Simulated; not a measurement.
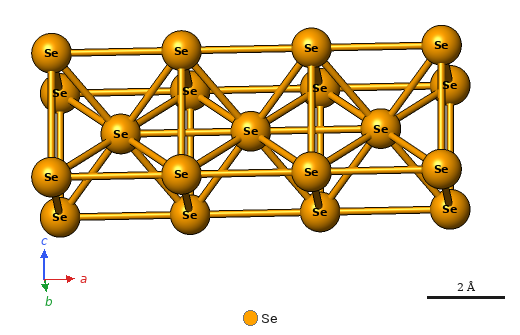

Reference structure: a symmetric starting cell of Se. The picture is a ball-and-stick view of the conventional cell (2 times the calculation's cell), repeated 3 × 1 × 1 with one cell outlined, seen from a free direction. Lengths and directions refer to the drawn axes.

Method: DFT PBEsol, scalar-relativistic, plane waves, PAW. (plane-wave cutoff 420 eV; k-point mesh 18 × 18 × 18; occupations gaussian; smearing width 0.1 eV; no spin polarisation)

Change: All lengths are scaled by +4.6 % (volume +14.4 %), the atoms keeping their fractional coordinates. No relaxation follows. The starting cell wasn't computed here and needn't be at equilibrium, so the pressure needn't be due to the change alone.

What is the effect?

Answer. The pressure is −9.6 GPa (not all of it need come from the change, since the unchanged cell can be under pressure at this level too). All forces vanish by symmetry. Near-neighbour distances before and after: Se–Se 3.407 → 3.563 Å, Se–Se 2.950 → 3.086 Å. The space group stays Im-3m (No. 229).

The changed structure in the same view:

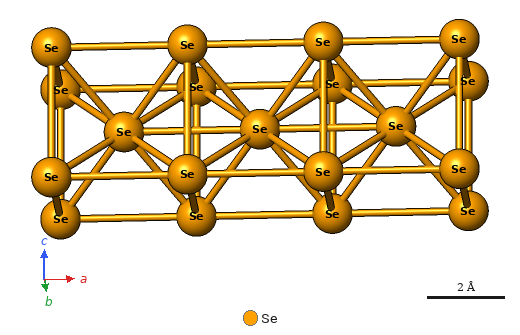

Timing: the PBEsol single point behind this took 7.5 s of wall time on one thread (processor not recorded). Launch command: `dft run input.yaml --threads 1 --pin off --max-ram 1331MiB --backend cpu --events-out ev --progress --plain --runs-dir out`. The program was a development build.
